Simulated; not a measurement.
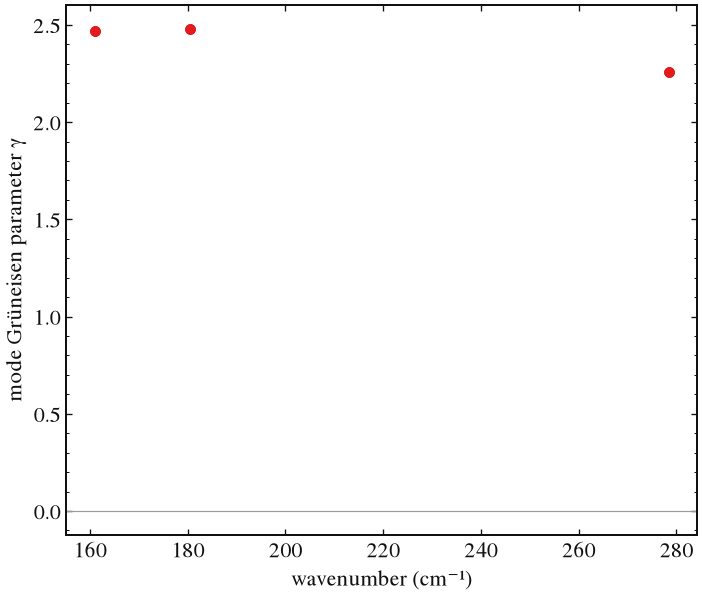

The picture above shows the mode Grüneisen parameters against frequency for Ni₃Ge, space group Pm-3m (No. 221).

The given structure:
```yaml
crystal:
  lattice:
    - [3.58043, 0.00000, 0.00000]
    - [0.00000, 3.58043, 0.00000]
    - [0.00000, 0.00000, 3.58043]
  atoms:
    - { symbol: Ni, position: [0.50000, 0.00000, 0.50000] }
    - { symbol: Ni, position: [0.00000, 0.50000, 0.50000] }
    - { symbol: Ni, position: [0.50000, 0.50000, 0.00000] }
    - { symbol: Ge, position: [0.00000, 0.00000, 0.00000] }
```

Computed with an electronic-structure code: mode Grüneisen parameters, minus d ln(frequency) over d ln(volume), from cells at 0.98 and 1.02 times the rest volume with shape and atoms relaxed, modes matched by rank; plane waves with PAW datasets, Γ-centred k mesh. Level: PBE, no spin polarisation.

wave cutoff 420 eV; k mesh 12×12×12; occupations Fermi–Dirac; smearing width 0.15 eV; phonon method linear response; q mesh 1×1×1.

Q: What range do the mode Grüneisen parameters cover, and does any mode soften under pressure?

A: They run from 2.26 to 2.48; none is negative, so every mode shown stiffens under compression.

Keep in mind: metal sensitive to the k mesh; no spin polarisation, a magnetic state may lie lower.

Wall time of the runs: PBE single point (2 runs, 4 atoms), 3.5 to 4.3 s each; PBE cell relaxation (4 atoms), 16 s; PBE phonon run (3 runs), 2.3 to 2.6 min each. They ran on 2 threads of Arm Neoverse V2. The times give a sense of scale, and aren't a controlled comparison. The hosts were shared, so the times are rough. The program was a development build.
